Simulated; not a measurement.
# Ru: geometry relaxation (part 1 of 3)

System: Ru (slab, 16 atoms in the cell).
Method: DFT PBE, scalar-relativistic, plane waves, PAW, no spin polarisation.

The structure derives from an entry of the Crystallography Open Database. The input holds or restrains some coordinates. It belongs to a series of runs on one base structure; here: clean slab, lower planes held.

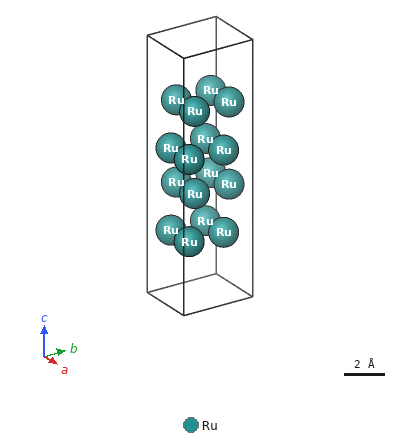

Figure 1. The input geometry (spheres-only view of the cell of the calculation, with the vacuum cut short, seen slightly off an axis). An atom can appear more than once, as a periodic image.

## Input
```yaml
crystal:
  lattice:
    - [5.4400501816, 0.0, 0.0]
    - [-2.7200250908, 4.7112216551, 0.0]
    - [0.0, 0.0, 22.4451542449]
  atoms:
    - { symbol: Ru, position: [0.3333333333, 0.1666666667, 0.3564243717] }
    - { symbol: Ru, position: [0.3333333333, 0.6666666667, 0.3564243717] }
    - { symbol: Ru, position: [0.8333333333, 0.1666666667, 0.3564243717] }
    - { symbol: Ru, position: [0.8333333333, 0.6666666667, 0.3564243717] }
    - { symbol: Ru, position: [0.1666666667, 0.3333333333, 0.4521414572] }
    - { symbol: Ru, position: [0.1666666667, 0.8333333333, 0.4521414572] }
    - { symbol: Ru, position: [0.6666666667, 0.3333333333, 0.4521414572] }
    - { symbol: Ru, position: [0.6666666667, 0.8333333333, 0.4521414572] }
    - { symbol: Ru, position: [0.3333333333, 0.1666666667, 0.5478585428] }
    - { symbol: Ru, position: [0.3333333333, 0.6666666667, 0.5478585428] }
    - { symbol: Ru, position: [0.8333333333, 0.1666666667, 0.5478585428] }
    - { symbol: Ru, position: [0.8333333333, 0.6666666667, 0.5478585428] }
    - { symbol: Ru, position: [0.1666666667, 0.3333333333, 0.6435756283] }
    - { symbol: Ru, position: [0.1666666667, 0.8333333333, 0.6435756283] }
    - { symbol: Ru, position: [0.6666666667, 0.3333333333, 0.6435756283] }
    - { symbol: Ru, position: [0.6666666667, 0.8333333333, 0.6435756283] }
basis:
  ecutwfc: 420
kpoints:
  mp_grid: { grid: [4, 4, 1] }
hamiltonian:
  xc: pbe
scf:
  occupations: { method: gaussian, width: 0.1 }
output:
  forces: true
  eigenvalues: true
  write_density: true
  write_potential: true
  elf: true
  volumetric_format: npy
relax:
  adjacent_minimum: "off"
  f_tol: 0.03
  max_steps: 70
  constraints: [{ sites: [0, 1, 2, 3, 4, 5, 6, 7] }]
efield:
  axis: 3
  dipole_correction: true
  ramp_width: 0.04
```

Command:
```bash
dft run input.yaml --threads 4 --pin off --max-ram 10240MiB --backend cpu --events-out ev --progress --plain --runs-dir out
```

## Output
```
Engine: dft, x86_64-unknown-linux-gnu
Pseudopotentials: kind: paw
Pseudopotential: Ru, paw, valence charge 16, recommended cutoff 420 eV (normal), Ru.paw
Functional definition: PBE
  parameter kappa = 0.804
  parameter beta = 0.06672455060314922
  exchange = pbe_x(kappa = kappa, mu = beta*pi^2/3)
  correlation = pbe_c(beta = beta)
Crystal: 16 atoms, lattice volume = 575.253 Å³
Basis set: ecut = 420 eV, 11193 PW (Γ), exchange–correlation on 80×80×320 points (8 copies of the dense FFT grid, shifted against one another)
Bands: 154, of which v1, the nominal top of the filled ones, is band 128 counted from 1 (127 counted from 0)
Symmetry: 24 space group operations
k-points: 4 of 16 (time reversal used)
Non-local potential: Ru, projectors of the file, l = 0: 3, l = 1: 2, l = 2: 2, l = 3: 1
PAW form: soft (Blöchl's): semilocal exchange-correlation on the pseudo side does not see the compensation charge
PAW one-centre angular grid: Ru, 590 points (default); XC on 64 Gauss nodes
Initial density: superposition of atomic densities (neutral atoms: chi_scale 0, normalization atom), corrected by the library's trained network
Initial wavefunctions: pseudopotential atomic-orbital guess
Functional: x = pbe(κ = 0.804, μ = 0.2195149727645171), c = pbe(β = 0.06672455060314922)
SCF iter   1: F=—  HF=-94050.381024 eV  |F-HF|=—  |Δ(HF+E_count)|=         —  Δρ=9.72e-3  dr2=1.43e0  ethr=1.77e-3  p=0.000 e·Å  D=2.83e-13 V/Å  ΔV_dip=-0.00 eV  dr2_dipole=2.69e-6  V_vac-E_F(+/−)=4.77/4.77 eV  ⟨swp⟩=7.5  Hψ=2510  notcnv=0
efield: sawtooth ramp at fractional position 0.9800 (placed from the atoms, in the widest stretch of the axis that holds none; the zero of the levels goes with the place), width 0.0400; the density the first Hamiltonian is built on has a dipole p = 0.000 e·Å; the dipole correction subtracts the counter field D = 2.83e-13 V/Å, which shifts the + side's vacuum level by -0.00 eV against the − side's; the planar-averaged density in the ramp window peaks in size at 6.1e-6 e/Å³
preconditioner: auto → LDOS  [metal: Δε(μ)=0.017 eV  Ē_g=4.196 eV  σ=0.100 eV  W_gap=0.10  n_scr=136 (ndim 8)  ℏωp=17.5 eV  f_vac=0.556  D(μ)=29.73/eV (n_scr^D=290)  β→1.0]
SCF iter   2: F=—  HF=-94050.380757 eV  |F-HF|=—  |Δ(HF+E_count)|=   2.66e-4  Δρ=6.98e-3  dr2=2.61e-1  ethr=5.58e-4  p=-0.000 e·Å  D=-1.27e-5 V/Å  ΔV_dip=0.00 eV  dr2_dipole=1.15e-6  V_vac-E_F(+/−)=4.88/4.88 eV  ⟨swp⟩=2.2  Hψ=828  notcnv=0  defer=21
SCF iter   3: F=—  HF=-94050.342025 eV  |F-HF|=—  |Δ(HF+E_count)|=   3.87e-2  Δρ=2.29e-3  dr2=7.20e-2  ethr=1.02e-4  p=-0.000 e·Å  D=-6.69e-6 V/Å  ΔV_dip=0.00 eV  dr2_dipole=5.42e-7  V_vac-E_F(+/−)=4.94/4.94 eV  ⟨swp⟩=2.2  Hψ=755  notcnv=0  defer=21
SCF iter   4: F=—  HF=-94050.338841 eV  |F-HF|=—  |Δ(HF+E_count)|=   3.18e-3  Δρ=6.37e-4  dr2=8.40e-3  ethr=2.81e-5  p=-0.000 e·Å  D=-4.76e-6 V/Å  ΔV_dip=0.00 eV  dr2_dipole=1.06e-7  V_vac-E_F(+/−)=4.98/4.98 eV  ⟨swp⟩=1.5  Hψ=679  notcnv=0  defer=21
SCF iter   5: F=—  HF=-94050.339255 eV  |F-HF|=—  |Δ(HF+E_count)|=   4.15e-4  Δρ=1.27e-4  dr2=2.93e-4  ethr=3.28e-6  p=-0.000 e·Å  D=-2.62e-6 V/Å  ΔV_dip=0.00 eV  dr2_dipole=1.46e-8  V_vac-E_F(+/−)=5.00/5.00 eV  ⟨swp⟩=1.8  Hψ=726  notcnv=0  defer=12
SCF iter   6: F=—  HF=-94050.339256 eV  |F-HF|=—  |Δ(HF+E_count)|=   1.06e-6  Δρ=5.00e-5  dr2=3.74e-5  ethr=1.14e-7  p=-0.000 e·Å  D=-1.02e-6 V/Å  ΔV_dip=0.00 eV  dr2_dipole=5.39e-10  V_vac-E_F(+/−)=5.02/5.02 eV  ⟨swp⟩=2.0  Hψ=846  notcnv=0  defer=8
SCF iter   7: F=-94050.339252 eV  HF=-94050.339256 eV  |F-HF|=3.75e-6  |Δ(HF+E_count)|=   7.04e-7  Δρ=2.05e-5  dr2=7.10e-6  ethr=8.79e-9  p=-0.000 e·Å  D=-5.57e-7 V/Å  ΔV_dip=0.00 eV  dr2_dipole=1.50e-11  V_vac-E_F(+/−)=5.02/5.02 eV  ⟨swp⟩=20.0  Hψ=6119  notcnv=0
SCF 1 converged in 7 iterations: F = -94050.339252 eV  dr2 = 7.10e-6
  greatest PAW one-centre occupation: 0.998 electrons in one spin orbital (limit 2), on the Ru atom at site 3 (counted from 0), in its partial waves of l = 0
relax step   1: F+E_penalty+E_count = -94050.33925201 eV  Δ(F+E_penalty+E_count) = +0.000e0 eV  max|allowed force component| = 7.171e-1 eV/Å  Δτ_max = 0.0000 Å  (7 SCF iters, dr2 threshold 2.25e-5 eV, accepted)
Initial density: handed on by an earlier stage of this run
Initial wavefunctions: those handed on with the density
iter 1 solved again at ethr=2.12e-3 eV; its pass at ethr=3.10e-3 eV (dr2=5.43e0 eV) is discarded
SCF iter   1: F=—  HF=-94050.511369 eV  |F-HF|=—  |Δ(HF+E_count)|=         —  Δρ=1.03e-2  dr2=4.78e0  ethr=2.12e-3  p=0.000 e·Å  D=1.07e-6 V/Å  ΔV_dip=-0.00 eV  dr2_dipole=1.92e0  V_vac-E_F(+/−)=4.99/4.99 eV  ⟨swp⟩=1.0  Hψ=1810  notcnv=0  defer=51
efield: sawtooth ramp at fractional position 0.9800 (handed on by an earlier solve), width 0.0400; the density the first Hamiltonian is built on has a dipole p = 0.000 e·Å; the dipole correction subtracts the counter field D = 1.07e-6 V/Å, which shifts the + side's vacuum level by -0.00 eV against the − side's; the planar-averaged density in the ramp window peaks in size at 3.9e-6 e/Å³
preconditioner: auto → LDOS  [metal: Δε(μ)=0.092 eV  Ē_g=4.323 eV  σ=0.100 eV  W_gap=0.43  n_scr=136 (ndim 8)  ℏωp=17.5 eV  f_vac=0.557  D(μ)=27.21/eV (n_scr^D=266)  β→1.0]
SCF iter   2: F=—  HF=-94050.447995 eV  |F-HF|=—  |Δ(HF+E_count)|=   6.34e-2  Δρ=3.25e-3  dr2=3.72e-1  ethr=1.87e-3  p=0.007 e·Å  D=2.18e-3 V/Å  ΔV_dip=-0.05 eV  dr2_dipole=1.28e-1  V_vac-E_F(+/−)=4.93/4.98 eV  ⟨swp⟩=2.2  Hψ=604  notcnv=0  defer=51
SCF iter   3: F=—  HF=-94050.442739 eV  |F-HF|=—  |Δ(HF+E_count)|=   5.26e-3  Δρ=3.47e-3  dr2=1.21e-1  ethr=1.45e-4  p=0.010 e·Å  D=3.13e-3 V/Å  ΔV_dip=-0.07 eV  dr2_dipole=4.77e-4  V_vac-E_F(+/−)=4.91/4.98 eV  ⟨swp⟩=3.0  Hψ=1176  notcnv=0  defer=51
SCF iter   4: F=—  HF=-94050.413821 eV  |F-HF|=—  |Δ(HF+E_count)|=   2.89e-2  Δρ=5.83e-4  dr2=3.66e-3  ethr=4.71e-5  p=0.011 e·Å  D=3.48e-3 V/Å  ΔV_dip=-0.08 eV  dr2_dipole=2.09e-4  V_vac-E_F(+/−)=4.90/4.98 eV  ⟨swp⟩=3.0  Hψ=1014  notcnv=0  defer=51
SCF iter   5: F=—  HF=-94050.413688 eV  |F-HF|=—  |Δ(HF+E_count)|=   1.33e-4  Δρ=1.79e-4  dr2=3.68e-4  ethr=1.43e-6  p=0.011 e·Å  D=3.58e-3 V/Å  ΔV_dip=-0.08 eV  dr2_dipole=4.51e-5  V_vac-E_F(+/−)=4.90/4.98 eV  ⟨swp⟩=3.0  Hψ=1127  notcnv=0  defer=51
SCF iter   6: F=—  HF=-94050.413768 eV  |F-HF|=—  |Δ(HF+E_count)|=   8.02e-5  Δρ=5.22e-5  dr2=4.09e-5  ethr=1.44e-7  p=0.012 e·Å  D=3.75e-3 V/Å  ΔV_dip=-0.08 eV  dr2_dipole=6.87e-8  V_vac-E_F(+/−)=4.89/4.97 eV  ⟨swp⟩=2.0  Hψ=900  notcnv=0  defer=51
SCF iter   7: F=-94050.413772 eV  HF=-94050.413777 eV  |F-HF|=5.01e-6  |Δ(HF+E_count)|=   9.33e-6  Δρ=1.91e-5  dr2=8.44e-6  ethr=1.26e-8  p=0.012 e·Å  D=3.86e-3 V/Å  ΔV_dip=-0.09 eV  dr2_dipole=4.41e-8  V_vac-E_F(+/−)=4.89/4.97 eV  ⟨swp⟩=21.2  Hψ=6290  notcnv=0
SCF 2 converged in 7 iterations: F = -94050.413772 eV  dr2 = 8.44e-6
  greatest PAW one-centre occupation: 0.998 electrons in one spin orbital (limit 2), on the Ru atom at site 15 (counted from 0), in its partial waves of l = 0
relax step   2: F+E_penalty+E_count = -94050.41377220 eV  Δ(F+E_penalty+E_count) = -7.452e-2 eV  max|allowed force component| = 5.351e-1 eV/Å  Δτ_max = 0.1311 Å  (7 SCF iters, dr2 threshold 3.21e-5 eV, accepted)
iter 1 solved again at ethr=3.53e-4 eV; its pass at ethr=3.10e-3 eV (dr2=9.04e-1 eV) is discarded
SCF iter   1: F=—  HF=-94050.484657 eV  |F-HF|=—  |Δ(HF+E_count)|=         —  Δρ=4.61e-3  dr2=9.35e-1  ethr=3.53e-4  p=0.012 e·Å  D=3.85e-3 V/Å  ΔV_dip=-0.09 eV  dr2_dipole=3.59e-1  V_vac-E_F(+/−)=4.90/4.99 eV  ⟨swp⟩=1.0  Hψ=1580  notcnv=0  defer=45
efield: sawtooth ramp at fractional position 0.9800 (handed on by an earlier solve), width 0.0400; the density the first Hamiltonian is built on has a dipole p = 0.012 e·Å; the dipole correction subtracts the counter field D = 3.85e-3 V/Å, which shifts the + side's vacuum level by -0.09 eV against the − side's; the planar-averaged density in the ramp window peaks in size at 3.2e-6 e/Å³
preconditioner: auto → LDOS  [metal: Δε(μ)=0.066 eV  Ē_g=4.261 eV  σ=0.100 eV  W_gap=0.33  n_scr=136 (ndim 8)  ℏωp=17.5 eV  f_vac=0.555  D(μ)=30.66/eV (n_scr^D=304)  β→1.0]
SCF iter   2: F=—  HF=-94050.470781 eV  |F-HF|=—  |Δ(HF+E_count)|=   1.39e-2  Δρ=1.46e-3  dr2=1.48e-1  ethr=3.53e-4  p=0.011 e·Å  D=3.59e-3 V/Å  ΔV_dip=-0.08 eV  dr2_dipole=5.86e-2  V_vac-E_F(+/−)=4.91/4.99 eV  ⟨swp⟩=1.0  Hψ=556  notcnv=0  defer=45
SCF iter   3: F=—  HF=-94050.470795 eV  |F-HF|=—  |Δ(HF+E_count)|=   1.47e-5  Δρ=1.82e-3  dr2=2.61e-2  ethr=5.78e-5  p=0.009 e·Å  D=2.79e-3 V/Å  ΔV_dip=-0.06 eV  dr2_dipole=1.52e-4  V_vac-E_F(+/−)=4.92/4.98 eV  ⟨swp⟩=2.0  Hψ=851  notcnv=0  defer=45
SCF iter   4: F=—  HF=-94050.464211 eV  |F-HF|=—  |Δ(HF+E_count)|=   6.58e-3  Δρ=3.48e-4  dr2=1.50e-3  ethr=1.02e-5  p=0.009 e·Å  D=2.81e-3 V/Å  ΔV_dip=-0.06 eV  dr2_dipole=1.83e-4  V_vac-E_F(+/−)=4.92/4.98 eV  ⟨swp⟩=3.2  Hψ=1141  notcnv=0  defer=45
SCF iter   5: F=—  HF=-94050.464674 eV  |F-HF|=—  |Δ(HF+E_count)|=   4.63e-4  Δρ=9.55e-5  dr2=1.75e-4  ethr=5.84e-7  p=0.009 e·Å  D=2.74e-3 V/Å  ΔV_dip=-0.06 eV  dr2_dipole=6.52e-5  V_vac-E_F(+/−)=4.92/4.98 eV  ⟨swp⟩=2.8  Hψ=940  notcnv=0  defer=45
SCF iter   6: F=-94050.464677 eV  HF=-94050.464685 eV  |F-HF|=7.55e-6  |Δ(HF+E_count)|=   1.01e-5  Δρ=2.72e-5  dr2=1.04e-5  ethr=6.99e-9  p=0.008 e·Å  D=2.61e-3 V/Å  ΔV_dip=-0.06 eV  dr2_dipole=2.18e-6  V_vac-E_F(+/−)=4.92/4.98 eV  ⟨swp⟩=19.0  Hψ=6536  notcnv=0
SCF 3 converged in 6 iterations: F = -94050.464677 eV  dr2 = 1.04e-5
relax step   3: F+E_penalty+E_count = -94050.46467701 eV  Δ(F+E_penalty+E_count) = -5.090e-2 eV  max|allowed force component| = 2.129e-2 eV/Å  Δτ_max = 0.0570 Å  (6 SCF iters, dr2 threshold 1.79e-5 eV, accepted)
iter 1 solved again at ethr=4.04e-9 eV; its pass at ethr=3.10e-3 eV (dr2=1.04e-5 eV) is discarded
SCF iter   1: F=—  HF=-94050.464710 eV  |F-HF|=—  |Δ(HF+E_count)|=         —  Δρ=2.72e-5  dr2=1.03e-5  ethr=4.04e-9  p=0.008 e·Å  D=2.61e-3 V/Å  ΔV_dip=-0.06 eV  dr2_dipole=2.09e-6  V_vac-E_F(+/−)=4.92/4.98 eV  ⟨swp⟩=1.0  Hψ=1456  notcnv=0
efield: sawtooth ramp at fractional position 0.9800 (handed on by an earlier solve), width 0.0400; the density the first Hamiltonian is built on has a dipole p = 0.008 e·Å; the dipole correction subtracts the counter field D = 2.61e-3 V/Å, which shifts the + side's vacuum level by -0.06 eV against the − side's; the planar-averaged density in the ramp window peaks in size at 3.3e-6 e/Å³
preconditioner: auto → LDOS  [metal: Δε(μ)=0.072 eV  Ē_g=4.260 eV  σ=0.100 eV  W_gap=0.35  n_scr=136 (ndim 8)  ℏωp=17.5 eV  f_vac=0.555  D(μ)=30.74/eV (n_scr^D=304)  β→1.0]
SCF iter   2: F=—  HF=-94050.464686 eV  |F-HF|=—  |Δ(HF+E_count)|=   2.39e-5  Δρ=1.46e-5  dr2=4.99e-6  ethr=4.04e-9  p=0.008 e·Å  D=2.50e-3 V/Å  ΔV_dip=-0.06 eV  dr2_dipole=9.69e-7  V_vac-E_F(+/−)=4.93/4.98 eV  ⟨swp⟩=2.0  Hψ=797  notcnv=0
SCF iter   3: F=—  HF=-94050.464686 eV  |F-HF|=—  |Δ(HF+E_count)|=   1.03e-7  Δρ=1.17e-5  dr2=1.75e-6  ethr=1.95e-9  p=0.008 e·Å  D=2.47e-3 V/Å  ΔV_dip=-0.06 eV  dr2_dipole=4.65e-7  V_vac-E_F(+/−)=4.93/4.98 eV  ⟨swp⟩=2.0  Hψ=887  notcnv=0
SCF iter   4: F=—  HF=-94050.464686 eV  |F-HF|=—  |Δ(HF+E_count)|=   1.68e-7  Δρ=2.30e-6  dr2=1.07e-7  ethr=6.82e-10  p=0.008 e·Å  D=2.41e-3 V/Å  ΔV_dip=-0.05 eV  dr2_dipole=2.73e-8  V_vac-E_F(+/−)=4.93/4.98 eV  ⟨swp⟩=2.2  Hψ=832  notcnv=0
SCF iter   5: F=-94050.464686 eV  HF=-94050.464686 eV  |F-HF|=4.54e-9  |Δ(HF+E_count)|=   4.63e-9  Δρ=1.70e-6  dr2=3.08e-8  ethr=3.91e-11  p=0.008 e·Å  D=2.40e-3 V/Å  ΔV_dip=-0.05 eV  dr2_dipole=5.32e-10  V_vac-E_F(+/−)=4.93/4.98 eV  ⟨swp⟩=12.8  Hψ=4859  notcnv=0
SCF 4 converged in 5 iterations: F = -94050.464686 eV  dr2 = 3.08e-8
relax step   4: F+E_penalty+E_count = -94050.46468610 eV  Δ(F+E_penalty+E_count) = -9.092e-6 eV  max|allowed force component| = 2.129e-2 eV/Å  Δτ_max = 0.0000 Å  (5 SCF iters, accepted)
```

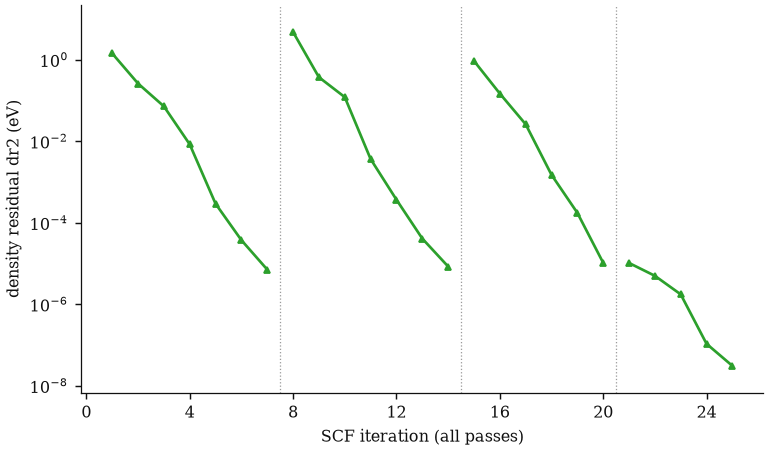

Figure 2. Convergence of the self-consistent field: density residual dr2 against the SCF iteration. The dotted lines part the SCF passes of the relaxation: geometry steps, rejected trials and re-solves on a re-selected basis. The passes take 7, 7, 6 and 5 iterations.

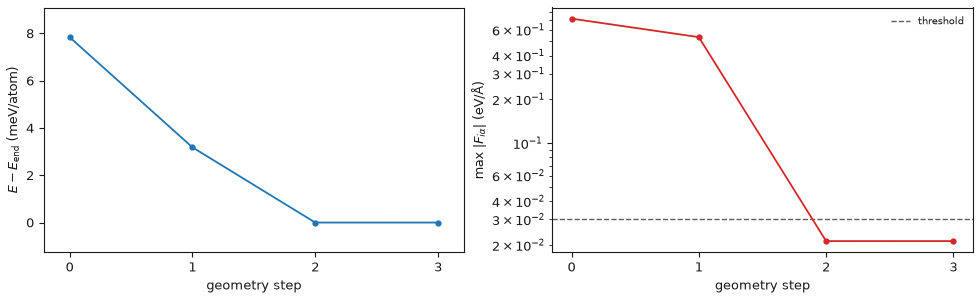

Figure 3. Progress of the restrained relaxation, step by step (the first geometry is step 0 here and step 1 in the log).

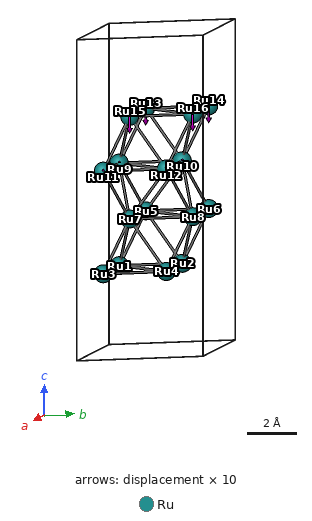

Figure 4. The starting structure with the displacements as pink arrows, magnified 10 times (ball-and-stick view of the cell of the calculation, with the vacuum cut short, seen slightly off an axis). The energy falls by 7.8 meV per atom in 3 geometry steps. The largest force component left free by the constraints goes from 0.72 to 0.021 eV/Å. The largest moves, 0.074 Å, are those of Ru13, Ru14, Ru15 and Ru16. The cell stays as it was. Among the contacts that change: Ru10–Ru13 2.661 → 2.593 Å, Ru5–Ru10 2.661 → 2.670 Å. (Atoms are counted from 1 in the order of the input.)

```
SCF converged after 5 iterations
Free energy (F): -94050.464686 eV
Harris-Foulkes:  -94050.464686 eV  (|F-HF|=4.54e-9)
Internal energy: -94050.310967 eV  (E = F + TS)
E sigma→0 (E₀):  -94050.387827 eV
Entropy (-TS):   -0.153719 eV (-9.607 meV/atom)
Fermi energy:    5.873845 eV
Dipole field:    D = 0.002380 V/Å  (p = 0.007565 e·Å, saw-weighted, corrected)
Work function:   Φ+ = 4.9292 eV   Φ− = 4.9826 eV
Levels:          The Fermi level and band energies are counted from a zero that moves with the ramp; work functions are not
--- Per-component energies (eV) ---
  E_band       = -5318.776421
  E_kinetic    = 8208.431846
  E_local      = -362241.295172  (includes V_loc(G=0)·N_el)
  E_nonlocal   = 5497.436198
  E_hartree    = 175287.662960
  E_xc         = -3034.045981
  E_vxc        = -3807.167296  (∫ρ·V_xc dr)
  E_paw        = -55374.530567  (= ΣΔE_a)
  E_vpaw       = -3551.520816  (= ΣTr[D̂ρ^β])
  E_aug_tail   = -0.002966  (compensation charges beyond the density's cutoff)
  E_efield     = 0.000009  (sawtooth field / dipole correction)
  E_vefield    = 0.009727  (∫n·V_field dr)
  E_ewald      = 137606.032706
  E_smearing   = -0.153719  (= −TS)
  E_closure    = -0.000000  (closes the sum)
  Σ components = -94050.464686   (vs F -94050.464686, Δ=0.00e0)
--- Forces (eV/Å), atoms counted from 1 ---
  atom   1  Ru     0.00000000     0.00000000     0.72135488
  atom   2  Ru     0.00000000     0.00000000     0.72135488
  atom   3  Ru    -0.00000000     0.00000000     0.72135488
  atom   4  Ru     0.00000000     0.00000000     0.72135488
  atom   5  Ru     0.00000000    -0.00000000    -0.71717382
  atom   6  Ru    -0.00000000    -0.00000000    -0.71717382
  atom   7  Ru     0.00000000    -0.00000000    -0.71717382
  atom   8  Ru    -0.00000000    -0.00000000    -0.71717382
  atom   9  Ru     0.00000000     0.00000000    -0.02129324
  atom  10  Ru     0.00000000     0.00000000    -0.02129324
  atom  11  Ru    -0.00000000     0.00000000    -0.02129324
  atom  12  Ru     0.00000000     0.00000000    -0.02129324
  atom  13  Ru     0.00000000    -0.00000000     0.01710958
  atom  14  Ru     0.00000000    -0.00000000     0.01710958
  atom  15  Ru     0.00000000    -0.00000000     0.01710958
  atom  16  Ru     0.00000000    -0.00000000     0.01710958
  max |Σ_I F_I| component: 1.04e-5 eV/Å
--- Band table (eV) ---
```

A run of the PBE relaxation behind this (16 atoms in its input) needed 49 s (wall time) on 4 threads of Arm Neoverse V1, with a peak memory of 1.5 GiB. The host was shared with other jobs. The program was a development build.
